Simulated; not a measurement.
# What a change does: single-point calculation on ZrC

System: ZrC (2 atoms in the cell).
Method of run 1: DFT, PBE, all-electron LAPW, scalar-relativistic, no spin polarisation.

The structure derives from an entry of the Crystallography Open Database. Text and figures count atoms from 1; the logs count them from 0 in places.

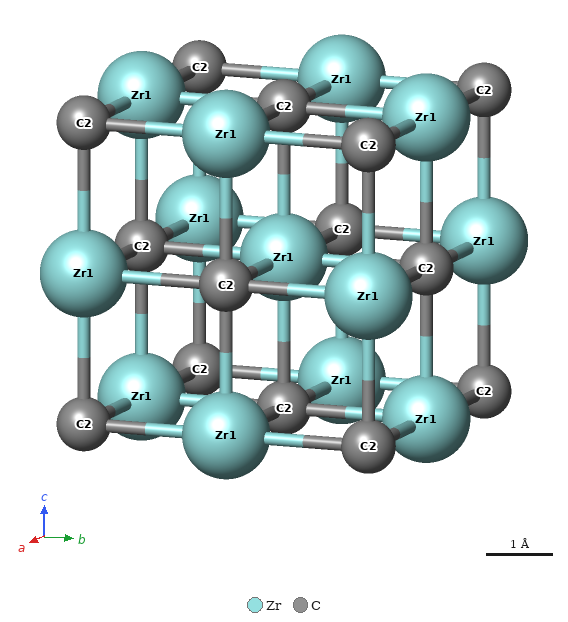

Figure 1. The input geometry (ball-and-stick view of the cell 4 times as large as that of the calculation, set on its symmetry axes, seen slightly off an axis; atoms are numbered from 1 in the order of the input).

## Input file, run 1
```yaml
crystal:
  lattice:
    - [0.0, 2.35021, 2.35021]
    - [2.35021, 0.0, 2.35021]
    - [2.35021, 2.35021, 0.0]
  atoms:
    - { symbol: Zr, position: [0.5, 0.5, 0.5] }
    - { symbol: C, position: [0.0, 0.0, 0.0] }
kpoints:
  mp_grid: { grid: [4, 4, 4] }
scf:
  occupations: { method: fermi_dirac, width: 0.05 }
hamiltonian:
  xc: pbe
  pseudopotentials: { kind: all_electron, lapw: { basis_error: 0.00025 } }
output:
  forces: true
  stress: true
  eigenvalues: true
```

Hardware: 1 thread of an Arm (aarch64) CPU, shared host.

## Output, shortened to warnings, some set-up lines, iterations and results (run 1)
```
Basis set: ecut = 298.70551938869244 eV, 307 PW (Γ), exchange–correlation at level 2
Symmetry: 48 space group operations
k-points: 8 of 64
Initial density: superposition of atomic densities (chi_scale 0.1, normalization cell, long waves kept (reshape's long-wave potential 0.00 eV rms))
[...]
SCF iter   1: F=—  HF=-98967.505725 eV  |F-HF|=—  |Δ(HF+E_count)|=         —  Δρ=1.20e-1  dr2=5.43e0  ethr=1.51e-2  ⟨swp⟩=2.0  Hψ=1149  notcnv=0
SCF iter   2: F=—  HF=-98966.959058 eV  |F-HF|=—  |Δ(HF+E_count)|=   5.47e-1  Δρ=8.50e-2  dr2=2.54e0  ethr=1.51e-2  ⟨swp⟩=2.9  Hψ=510  notcnv=0
SCF iter   3: F=—  HF=-98965.655063 eV  |F-HF|=—  |Δ(HF+E_count)|=    1.30e0  Δρ=8.71e-3  dr2=1.04e-2  ethr=2.86e-5  ⟨swp⟩=2.5  Hψ=893  notcnv=0
SCF iter   4: F=—  HF=-98965.653007 eV  |F-HF|=—  |Δ(HF+E_count)|=         —  Δρ=4.35e-3  dr2=6.61e-3  ethr=2.86e-5  ⟨swp⟩=2.9  Hψ=579  notcnv=0
SCF iter   5: F=—  HF=-98965.651753 eV  |F-HF|=—  |Δ(HF+E_count)|=   1.25e-3  Δρ=1.89e-3  dr2=1.03e-3  ethr=1.84e-5  ⟨swp⟩=2.0  Hψ=543  notcnv=0
SCF iter   6: F=—  HF=-98965.650693 eV  |F-HF|=—  |Δ(HF+E_count)|=   1.06e-3  Δρ=3.34e-4  dr2=3.31e-5  ethr=2.87e-6  ⟨swp⟩=2.4  Hψ=548  notcnv=0
SCF iter   7: F=—  HF=-98965.650659 eV  |F-HF|=—  |Δ(HF+E_count)|=   3.42e-5  Δρ=5.89e-5  dr2=9.37e-7  ethr=9.18e-8  ⟨swp⟩=2.2  Hψ=546  notcnv=0
SCF iter   8: F=-98965.650658 eV  HF=-98965.650658 eV  |F-HF|=5.44e-9  |Δ(HF+E_count)|=   1.09e-6  Δρ=3.06e-6  dr2=2.32e-9  ethr=2.60e-9  ⟨swp⟩=2.9  Hψ=555  notcnv=0
SCF 1 converged in 8 iterations: F = -98965.650658 eV  dr2 = 2.32e-9
SCF converged after 8 iterations
Free energy (F): -98965.650658 eV
Harris-Foulkes:  -98965.650658 eV  (|F-HF|=5.44e-9)
Internal energy: -98965.648528 eV  (E = F + TS)
E sigma→0 (E₀):  -98965.649593 eV
Entropy (-TS):   -0.002130 eV (-1.065 meV/atom)
Fermi energy:    16.331387 eV
--- Per-component energies (eV) ---
  E_band       = -4561.094708
  E_kinetic    = 102184.428085
  E_xc         = -3258.551810
  E_electrostatic = -197891.524802  (all electrons and nuclei)
  E_smearing   = -0.002130  (= −TS)
  E_closure    = 0.000000  (closes the sum)
  E_atoms      = -98947.444364  (free atoms, spherical and without spin; not in F)
  Σ components = -98965.650658   (vs F -98965.650658, Δ=0.00e0)
  Basis errors (estimates in eV, not in F): energy 8.8e-5 per atom: plane waves 7.6e-5 (4.3e-5 summed), levels above the bands 3.1e-28, relativity 2.0e-8, radial functions 1.2e-5, core shells 8.4e-14; eigenvalues (radial functions only) 4.2e-7; not estimated: angular momenta, meshes, grids; target …
--- Forces (eV/Å), atoms counted from 1 ---
  atom   1  Zr     0.00000000    -0.00000000    -0.00000000
  atom   2  C     -0.00000000     0.00000000     0.00000000
  max |Σ_I F_I| component: 7.23e-31 eV/Å
--- Stress (GPa, compression-positive) ---
        0.385643       0.000000       0.000000
        0.000000       0.385643       0.000000
        0.000000       0.000000       0.385643
  P = ⅓ Tr σ = 0.3856 GPa (3.856 kbar)
```

Run 2 used a changed input.

## The two runs side by side

| quantity | run 1 | run 2 |
| --- | --- | --- |
| outcome | converged | converged |
| free energy per atom (eV) | −49482.8253 | −49482.8473 |
| energy per atom, smearing taken to zero (eV) | −49482.8248 | −49482.8467 |
| pressure (GPa) | 0.39 | 1.26 |
| largest force (eV/Å) | 0.000 | 0.000 |
| SCF iterations | 8 | 10 |
| irreducible k-points | 8 | 286 |
| plane waves at Γ | 307 | 307 |
| wall time (shared host) | 2.1 s | 44 s |

What was changed in the input?

The change (lines with − go, lines with + come):
```diff
-  mp_grid: { grid: [4, 4, 4] }
+  mp_grid: { grid: [21, 21, 21] }
```

The free energy of run 2 is 22.0 meV per atom lower, which measures how much it depends on this numerical setting. The pressure goes from 0.39 to 1.26 GPa. The SCF takes 10 iterations against 8. The irreducible k-points go from 8 to 286.

## Output, shortened to warnings, some set-up lines, iterations and results (run 2)
```
Basis set: ecut = 298.70551938869244 eV, 307 PW (Γ), exchange–correlation at level 2
Symmetry: 48 space group operations
k-points: 286 of 9261
Initial density: superposition of atomic densities (chi_scale 0.1, normalization cell, long waves kept (reshape's long-wave potential 0.00 eV rms))
[...]
SCF iter   1: F=—  HF=-98967.564819 eV  |F-HF|=—  |Δ(HF+E_count)|=         —  Δρ=1.22e-1  dr2=5.53e0  ethr=1.54e-2  ⟨swp⟩=2.0  Hψ=41202  notcnv=0
SCF iter   2: F=—  HF=-98965.691766 eV  |F-HF|=—  |Δ(HF+E_count)|=    1.87e0  Δρ=1.91e-2  dr2=6.81e-2  ethr=1.90e-4  ⟨swp⟩=2.0  Hψ=31738  notcnv=0
SCF iter   3: F=—  HF=-98965.703068 eV  |F-HF|=—  |Δ(HF+E_count)|=         —  Δρ=2.55e-2  dr2=2.53e-1  ethr=1.89e-4  ⟨swp⟩=3.0  Hψ=21145  notcnv=0
SCF iter   4: F=—  HF=-98965.696858 eV  |F-HF|=—  |Δ(HF+E_count)|=   6.21e-3  Δρ=3.22e-3  dr2=9.24e-4  ethr=1.89e-4  ⟨swp⟩=2.0  Hψ=20435  notcnv=0
SCF iter   5: F=—  HF=-98965.694790 eV  |F-HF|=—  |Δ(HF+E_count)|=   2.07e-3  Δρ=1.58e-3  dr2=3.57e-4  ethr=2.57e-6  ⟨swp⟩=3.0  Hψ=19969  notcnv=0
SCF iter   6: F=—  HF=-98965.694671 eV  |F-HF|=—  |Δ(HF+E_count)|=   1.20e-4  Δρ=5.21e-4  dr2=9.75e-5  ethr=9.92e-7  ⟨swp⟩=2.5  Hψ=19714  notcnv=0
SCF iter   7: F=—  HF=-98965.694648 eV  |F-HF|=—  |Δ(HF+E_count)|=   2.26e-5  Δρ=2.17e-4  dr2=1.54e-5  ethr=2.71e-7  ⟨swp⟩=2.0  Hψ=19479  notcnv=0
SCF iter   8: F=—  HF=-98965.694647 eV  |F-HF|=—  |Δ(HF+E_count)|=   1.45e-6  Δρ=7.31e-5  dr2=2.01e-6  ethr=4.27e-8  ⟨swp⟩=2.0  Hψ=19476  notcnv=0
SCF iter   9: F=—  HF=-98965.694646 eV  |F-HF|=—  |Δ(HF+E_count)|=   6.04e-7  Δρ=2.40e-5  dr2=1.89e-7  ethr=5.57e-9  ⟨swp⟩=2.0  Hψ=19476  notcnv=0
SCF iter  10: F=-98965.694646 eV  HF=-98965.694646 eV  |F-HF|=7.28e-11  |Δ(HF+E_count)|=   4.46e-8  Δρ=3.31e-6  dr2=2.77e-9  ethr=5.25e-10  ⟨swp⟩=2.0  Hψ=19476  notcnv=0
SCF 1 converged in 10 iterations: F = -98965.694646 eV  dr2 = 2.77e-9
SCF converged after 10 iterations
Free energy (F): -98965.694646 eV
Harris-Foulkes:  -98965.694646 eV  (|F-HF|=7.28e-11)
Internal energy: -98965.692325 eV  (E = F + TS)
E sigma→0 (E₀):  -98965.693486 eV
Entropy (-TS):   -0.002321 eV (-1.161 meV/atom)
Fermi energy:    16.532236 eV
--- Per-component energies (eV) ---
  E_band       = -4561.612301
  E_kinetic    = 102184.916793
  E_xc         = -3258.608190
  E_electrostatic = -197892.000928  (all electrons and nuclei)
  E_smearing   = -0.002321  (= −TS)
  E_closure    = 0.000000  (closes the sum)
  E_atoms      = -98947.444364  (free atoms, spherical and without spin; not in F)
  Σ components = -98965.694646   (vs F -98965.694646, Δ=0.00e0)
  Basis errors (estimates in eV, not in F): energy 9.1e-5 per atom: plane waves 8.0e-5 (4.5e-5 summed), levels above the bands 1.6e-28, relativity 2.0e-8, radial functions 1.1e-5, core shells 1.2e-13; eigenvalues (radial functions only) 4.9e-7; not estimated: angular momenta, meshes, grids; target …
--- Forces (eV/Å), atoms counted from 1 ---
  atom   1  Zr     0.00000000    -0.00000000     0.00000000
  atom   2  C     -0.00000000     0.00000000    -0.00000000
  max |Σ_I F_I| component: 1.84e-30 eV/Å
--- Stress (GPa, compression-positive) ---
        1.256457      -0.000000       0.000000
       -0.000000       1.256457       0.000000
        0.000000       0.000000       1.256457
  P = ⅓ Tr σ = 1.2565 GPa (12.565 kbar)
```

For run 1: The k-point mesh may be coarse for a cell of this size, so the results may not be converged.
